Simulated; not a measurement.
**Phonon calculation, with input and output: CsBr**

The run: phonon calculation of CsBr (Pm-3m, 2 atoms in the cell). Method and program: DFT, PBEsol, PAW with the program's default frozen-core files, scalar-relativistic; harmonic phonons by finite displacements, no spin polarisation.

The structure derives from an entry of the Crystallography Open Database. It belongs to a series of runs on one base structure; here: zone-centre phonons by PAW under 10 GPa.

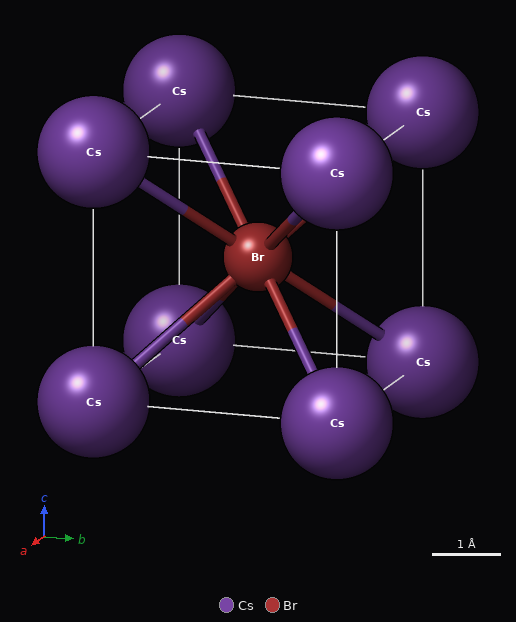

Figure 1. The input geometry (ball-and-stick view of the cell of the calculation, seen slightly off an axis). Near neighbours in the crystal (not all of them lie inside the picture): Cs has 8 Br at 3.33 Å; Br has 8 Cs at 3.33 Å.

Input file
```yaml
crystal:
  lattice:
    - [3.8473119567, 0.0, 0.0]
    - [0.0, 3.8473119567, 0.0]
    - [0.0, 0.0, 3.8473119567]
  atoms:
    - { symbol: Cs, position: [0.0, 0.0, 0.0] }
    - { symbol: Br, position: [0.5, 0.5, 0.5] }
kpoints:
  mp_grid: { grid: [6, 6, 6] }
scf:
  occupations: { method: fixed }
hamiltonian:
  xc: pbesol
  pseudopotentials: { kind: paw }
phonons:
  supercell: [1, 1, 1]
```

Run on 1 thread of Intel Xeon @ 2.90GHz (Ice Lake), 64 GiB of memory available, shared host.

Launch command:
```bash
dft run input.yaml --threads 1 --pin off --max-ram 3072MiB --backend cpu --events-out ev --progress --plain --runs-dir out
```

Log
```
Engine: dft, x86_64-unknown-linux-gnu
Pseudopotentials: kind: paw
Pseudopotential: Cs, paw, valence charge 9, recommended cutoff 420 eV (normal), Cs.paw
Pseudopotential: Br, paw, valence charge 7, recommended cutoff 420 eV (normal), Br.paw
Functional definition: PBEsol
  exchange = pbesol_x
  correlation = pbesol_c
Crystal: 2 atoms, lattice volume = 56.947 Å³
Basis set: ecut = 420 eV, 1141 PW (Γ), exchange–correlation on 54×54×54 points (8 copies of the dense FFT grid, shifted against one another)
Bands: 12, of which v1, the nominal top of the filled ones, is band 8 counted from 1 (7 counted from 0)
Symmetry: 48 space group operations
k-points: 20 of 216
Non-local potential: Cs, projectors of the file, l = 0: 3, l = 1: 2, l = 2: 2, l = 3: 2
Non-local potential: Br, projectors of the file, l = 0: 2, l = 1: 2, l = 2: 2
PAW form: soft (Blöchl's): semilocal exchange-correlation on the pseudo side does not see the compensation charge
PAW frozen core: Cs, regenerated for the run's functional, and the local potential with it (the file was generated under x = pbe(κ = 0.804, μ = 0.2195149727645171), c = pbe(β = 0.06672455060314922))
PAW frozen core: Br, regenerated for the run's functional, and the local potential with it (the file was generated under x = pbe(κ = 0.804, μ = 0.2195149727645171), c = pbe(β = 0.06672455060314922))
PAW one-centre angular grid: Cs, 194 points (default); XC on 64 Gauss nodes
PAW one-centre angular grid: Br, 110 points (default); XC on 64 Gauss nodes
Initial density: superposition of atomic densities (neutral atoms: chi_scale 0, normalization atom), corrected by the library's trained network
Initial wavefunctions: pseudopotential atomic-orbital guess
Functional: x = pbesol(κ = 0.804, μ = 0.12345679012345678), c = pbesol(β = 0.046)
SCF iter   1: F=—  HF=-8325.384394 eV  |F-HF|=—  |Δ(HF+E_count)|=         —  Δρ=2.56e-3  dr2=5.69e-3  ethr=1.77e-3  ⟨swp⟩=5.2  Hψ=1354  notcnv=0  defer=36
preconditioner: auto → none  [insulator: Δε(μ)=3.917 eV  Ē_g=12.366 eV  n_scr=6 (ndim 8)  ℏωp=18.4 eV  f_vac=0.000  ε∞_Penn≈3.2]
SCF iter   2: F=—  HF=-8325.383089 eV  |F-HF|=—  |Δ(HF+E_count)|=   1.30e-3  Δρ=1.15e-3  dr2=6.28e-4  ethr=3.56e-5  ⟨swp⟩=2.4  Hψ=583  notcnv=0  defer=38
SCF iter   3: F=—  HF=-8325.383232 eV  |F-HF|=—  |Δ(HF+E_count)|=   1.43e-4  Δρ=4.62e-4  dr2=7.60e-5  ethr=3.92e-6  ⟨swp⟩=2.8  Hψ=403  notcnv=0  defer=38
SCF iter   4: F=—  HF=-8325.383287 eV  |F-HF|=—  |Δ(HF+E_count)|=   5.53e-5  Δρ=6.56e-5  dr2=1.24e-6  ethr=4.75e-7  ⟨swp⟩=2.0  Hψ=383  notcnv=0  defer=22
SCF iter   5: F=—  HF=-8325.383287 eV  |F-HF|=—  |Δ(HF+E_count)|=   9.47e-8  Δρ=4.13e-6  dr2=8.05e-9  ethr=7.78e-9  ⟨swp⟩=2.8  Hψ=413  notcnv=0  defer=3
SCF iter   6: F=—  HF=-8325.383287 eV  |F-HF|=—  |Δ(HF+E_count)|=   4.81e-9  Δρ=1.34e-6  dr2=1.11e-9  ethr=5.03e-11  ⟨swp⟩=2.1  Hψ=411  notcnv=0  defer=3
SCF iter   7: F=-8325.383287 eV  HF=-8325.383287 eV  |F-HF|=1.09e-11  |Δ(HF+E_count)|=  3.55e-10  Δρ=1.93e-7  dr2=1.82e-11  ethr=1.00e-12  ⟨swp⟩=6.3  Hψ=1699  notcnv=0
SCF 1 converged in 7 iterations: F = -8325.383287 eV  dr2 = 1.82e-11
  greatest PAW one-centre occupation: 0.927 electrons in one spin orbital (limit 2), on the Cs atom at site 0 (counted from 0), in its partial waves of l = 0
Symmetry: 6 space group operations
k-points: 32 of 216 (time reversal used)
Initial density: handed on by an earlier stage of this run
Initial wavefunctions: those handed on with the density
iter 1 solved again at ethr=1.30e-8 eV; its pass at ethr=3.10e-3 eV (dr2=2.08e-6 eV) is discarded
SCF iter   1: F=—  HF=-8325.383273 eV  |F-HF|=—  |Δ(HF+E_count)|=         —  Δρ=5.78e-5  dr2=3.44e-6  ethr=1.30e-8  ⟨swp⟩=3.6  Hψ=2544  notcnv=0  defer=48
preconditioner: auto → none  [insulator: Δε(μ)=3.981 eV  Ē_g=12.389 eV  n_scr=6 (ndim 8)  ℏωp=18.4 eV  f_vac=0.000  ε∞_Penn≈3.2]
SCF iter   2: F=—  HF=-8325.383276 eV  |F-HF|=—  |Δ(HF+E_count)|=   3.38e-6  Δρ=1.67e-5  dr2=8.53e-8  ethr=1.30e-8  ⟨swp⟩=2.0  Hψ=576  notcnv=0  defer=48
SCF iter   3: F=—  HF=-8325.383276 eV  |F-HF|=—  |Δ(HF+E_count)|=   1.70e-8  Δρ=7.19e-6  dr2=1.59e-8  ethr=5.33e-10  ⟨swp⟩=1.8  Hψ=502  notcnv=0  defer=48
SCF iter   4: F=—  HF=-8325.383276 eV  |F-HF|=—  |Δ(HF+E_count)|=   1.91e-9  Δρ=3.24e-7  dr2=4.65e-11  ethr=9.94e-11  ⟨swp⟩=2.5  Hψ=570  notcnv=0  defer=48
SCF iter   5: F=—  HF=-8325.383276 eV  |F-HF|=—  |Δ(HF+E_count)|=  3.09e-11  Δρ=9.60e-8  dr2=6.30e-12  ethr=1.00e-12  ⟨swp⟩=6.7  Hψ=1804  notcnv=0
SCF iter   6: F=-8325.383276 eV  HF=-8325.383276 eV  |F-HF|=7.28e-12  |Δ(HF+E_count)|=  3.64e-12  Δρ=2.04e-8  dr2=3.68e-13  ethr=1.00e-12  ⟨swp⟩=6.0  Hψ=1687  notcnv=0
SCF 2 converged in 6 iterations: F = -8325.383276 eV  dr2 = 3.68e-13
iter 1 solved again at ethr=9.61e-9 eV; its pass at ethr=3.10e-3 eV (dr2=1.54e-6 eV) is discarded
SCF iter   1: F=—  HF=-8325.383272 eV  |F-HF|=—  |Δ(HF+E_count)|=         —  Δρ=4.02e-5  dr2=7.03e-7  ethr=9.61e-9  ⟨swp⟩=4.1  Hψ=2705  notcnv=0  defer=50
SCF iter   2: F=—  HF=-8325.383276 eV  |F-HF|=—  |Δ(HF+E_count)|=   4.58e-6  Δρ=1.64e-5  dr2=6.41e-8  ethr=4.39e-9  ⟨swp⟩=2.6  Hψ=584  notcnv=0  defer=50
SCF iter   3: F=—  HF=-8325.383276 eV  |F-HF|=—  |Δ(HF+E_count)|=   4.69e-8  Δρ=6.83e-6  dr2=1.14e-8  ethr=4.01e-10  ⟨swp⟩=1.0  Hψ=387  notcnv=0  defer=50
SCF iter   4: F=—  HF=-8325.383276 eV  |F-HF|=—  |Δ(HF+E_count)|=   1.07e-8  Δρ=1.89e-7  dr2=1.10e-11  ethr=7.11e-11  ⟨swp⟩=2.7  Hψ=611  notcnv=0  defer=50
SCF iter   5: F=-8325.383276 eV  HF=-8325.383276 eV  |F-HF|=5.46e-12  |Δ(HF+E_count)|=  1.82e-12  Δρ=4.87e-8  dr2=8.71e-13  ethr=1.00e-12  ⟨swp⟩=6.0  Hψ=1766  notcnv=0
SCF 3 converged in 5 iterations: F = -8325.383276 eV  dr2 = 8.71e-13
SCF converged after 7 iterations
Free energy (F): -8325.383287 eV
Harris-Foulkes:  -8325.383287 eV  (|F-HF|=1.09e-11)
Internal energy: -8325.383287 eV  (E = F + TS)
E sigma→0 (E₀):  -8325.383287 eV
Fermi energy:    6.493277 eV
--- Per-component energies (eV) ---
  E_band       = -6.692560
  E_kinetic    = 282.725562
  E_local      = -290.349208  (includes V_loc(G=0)·N_el)
  E_nonlocal   = 102.504343
  E_hartree    = 83.642593
  E_xc         = -438.353123
  E_vxc        = -235.446307  (∫ρ·V_xc dr)
  E_paw        = -7186.437365  (= ΣΔE_a)
  E_vpaw       = -33.412070  (= ΣTr[D̂ρ^β])
  E_aug_tail   = -0.000001  (compensation charges beyond the density's cutoff)
  E_ewald      = -879.352519
  E_core_change = 0.236430  (= ΣΔE_core)
  E_smearing   = -0.000000  (= −TS)
  E_closure    = 0.000000  (closes the sum)
  Σ components = -8325.383287   (vs F -8325.383287, Δ=0.00e0)
--- Forces (eV/Å), atoms counted from 1 ---
  atom   1  Cs    -0.00000000     0.00000000    -0.00000000
  atom   2  Br     0.00000000    -0.00000000     0.00000000
  max |Σ_I F_I| component: 2.39e-29 eV/Å
--- Band table (eV; the first three rows and the last of 20) ---
  k-point 0: bands = ["-13.2955", "-6.5690", "0.3515", "0.3515", "0.3515", "6.4933", "6.4933", "6.4933", "10.4744", "10.4744", "12.3329", "16.3818"]
  k-point 1: bands = ["-13.2409", "-6.6307", "0.1681", "0.4368", "0.4368", "5.7582", "6.3219", "6.3219", "10.7114", "11.4580", "13.2726", "16.1404"]
  k-point 2: bands = ["-13.1267", "-6.7719", "-0.0907", "0.6219", "0.6219", "4.6269", "5.9608", "5.9608", "11.3741", "13.7336", "14.9854", "15.0297"]
  k-point 19: bands = ["-12.7538", "-6.2503", "-0.4806", "-0.4806", "-0.4806", "4.0434", "4.0434", "4.0434", "16.3880", "16.3880", "16.3880", "17.2090"]
--- Phonons: 2 displaced members + reference (amplitude 0.0025 Å, Σ member SCF iterations 11) ---
  symmetry images taken by strict's conditions (phonons.symmetry_images: auto; settled by no image being taken that strict refuses)
  ASR residual: 5.239e-5 → 0.000e0 eV/Å²; symmetrization residual: 4.326e-6 eV/Å²
  largest component of a force at the reference: 2.5e-29 eV/Å
  ASR residual per site (eV/Å²): 5.24e-5 2.20e-5
  Γ frequencies (cm⁻¹): 0.00 0.00 0.00 137.19 137.19 137.19
  density of states and harmonic sums: on the 16×16×16 q-mesh, interpolated from the force constants of a 1×1×1 supercell (no non-analytic term)
  largest difference from the sums on the solved wave vectors: F 6.30e-1 eV, S 8.88e-4 and C_V 2.58e-4 eV/K
  zero-point energy: 0.035127 eV/cell   skipped modes (ω ≤ 0): 3   left out of the sums: 1.22e-4 of the cell's modes: C_V's classical limit lies that fraction below 3 k_B per atom; for a crystal, a wire or a layer, F and S can be off by more, and a phonons.interpolated_qmesh denser along its periods is the remedy for the sampling
```

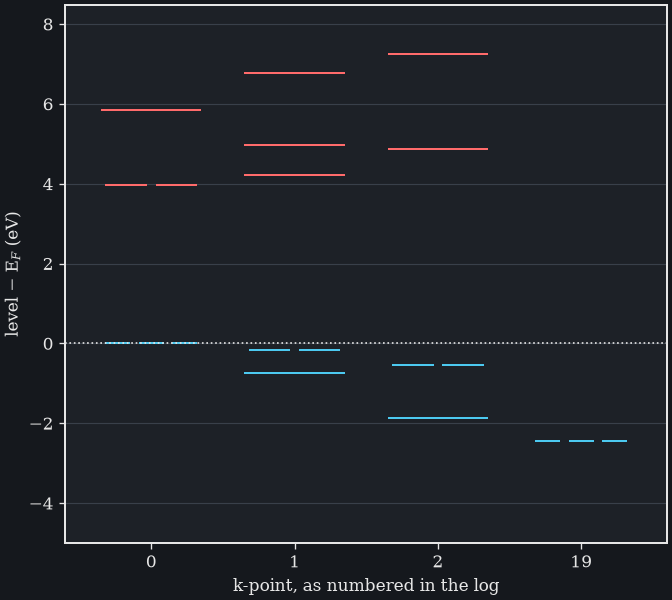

Figure 2. Kohn–Sham levels near the Fermi level (dotted) at the few k-points that the log prints; levels within 0.02 eV of each other stand side by side. Among these points the highest filled and lowest empty levels are 3.98 eV apart, which is the gap on the mesh.

Results in brief

| quantity | value |
| --- | --- |
| outcome | converged |
| space group (tolerance 0.01 Å) | Pm-3m (221) |
| electrons treated | 16 |
| free energy | −8325.3833 eV |
| Fermi energy | 6.493 eV |
| gap on the k-point mesh | 3.98 eV |
| largest force (length of the vector) | under 0.001 eV/Å |
| wall time | 4.7 s |
| peak memory | 0.38 GiB |
